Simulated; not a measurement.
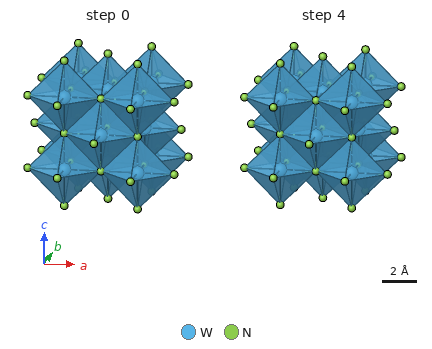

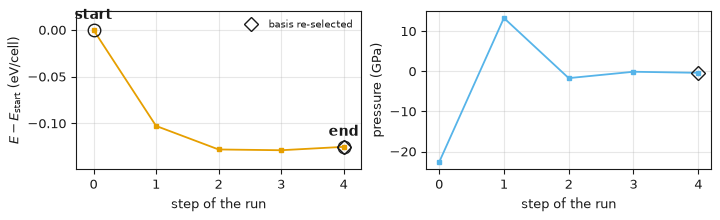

First and last geometry of a relaxation of crystalline WN (a generated structure, set up in Fm-3m) (coarse preliminary run), with the history of the run. A polyhedral model of the conventional cell (4 times the calculation's cell), seen slightly off an axis. Lengths and directions refer to the drawn axes.

Case: O → N, Ta → W on all its sites, cell and atoms relaxed.

Level of theory: DFT PBE, scalar-relativistic, plane waves, PAW.

Input
```yaml
crystal:
  lattice:
    - [0.0, 2.2323007409, 2.2323007409]
    - [2.2323007409, 0.0, 2.2323007409]
    - [2.2323007409, 2.2323007409, 0.0]
  atoms:
    - { symbol: W, position: [0.0, 0.0, 0.0] }
    - { symbol: "N", position: [0.5, 0.5, 0.5] }
basis:
  ecutwfc: 420
kpoints:
  mp_grid: { grid: [8, 8, 8] }
hamiltonian:
  xc: pbe
scf:
  occupations: { method: gaussian, width: 0.1 }
output:
  forces: true
  stress: true
  eigenvalues: true
relax:
  adjacent_minimum: "off"
  f_tol: 0.05
  max_steps: 60
  cell: { stress_tol: 0.5 }
```

Q: Did the run converge, and what did it change?

A: It converged. No atom moves by more than 0.005 Å relative to the cell. Cell: a = b = c 4.465 → 4.353 Å (−2.5 %). Volume −7.3 %. Some distances before and after: W1–W1 3.157 → 3.078 Å, W1–N2 2.232 → 2.177 Å. The space group stays Fm-3m (No. 225). After 3 accepted moves (4 points after the start) the energy has fallen by 0.125 eV per cell of the calculation. All forces vanish by symmetry, so only the cell relaxes. Pressure: −22.67 GPa at the start and −0.37 GPa at the end. At 1 point the geometry stayed and the basis and grid were re-selected for the new cell (energy shift of 3.6 meV per cell of the calculation at most each time). The run took about 5 core-seconds on a shared host.
